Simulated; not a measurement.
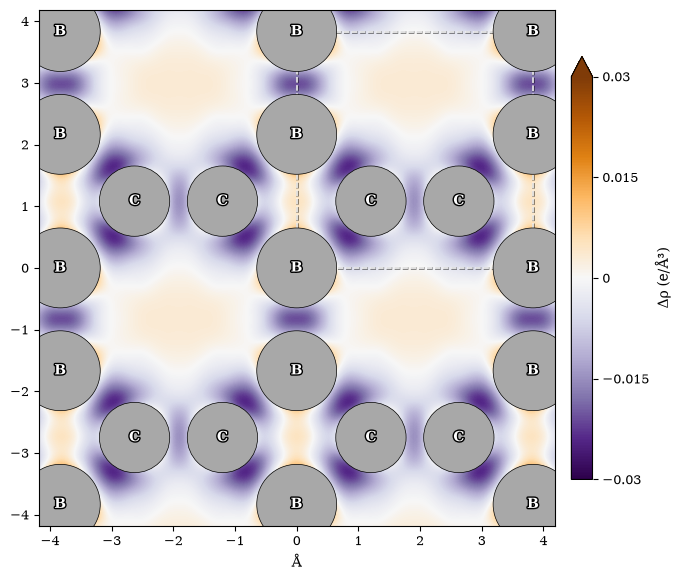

LaB2C2. Difference of the valence pseudo-densities of two functionals at the same geometry, on the (001) plane of the calculation cell: one of PBE and r2SCAN less the other.

Both computed with an electronic-structure code (plane waves, PAW), on the same k-point mesh. Grey discs cover the atomic cores.

Which was subtracted from which, and what does the map show?

Answer. It is PBE less r2SCAN. Against r2SCAN, PBE gives less density around B (−0.005 e/Å³ on average at 0.8 Å from the nucleus), less density around C (−0.010 e/Å³ on average at 0.8 Å from the nucleus) and a change of −0.015 e/Å³ at the midpoint of C–C, −0.018 e/Å³ at the midpoint of B–C and −0.021 e/Å³ at the midpoint of B–B.

Timing: of two timed runs behind this (inputs of 10 atoms), the shorter took 16 s of wall time and the longer 24 s, on 4 threads of AMD EPYC (Zen 3). The hosts were shared, and the program was a development build.
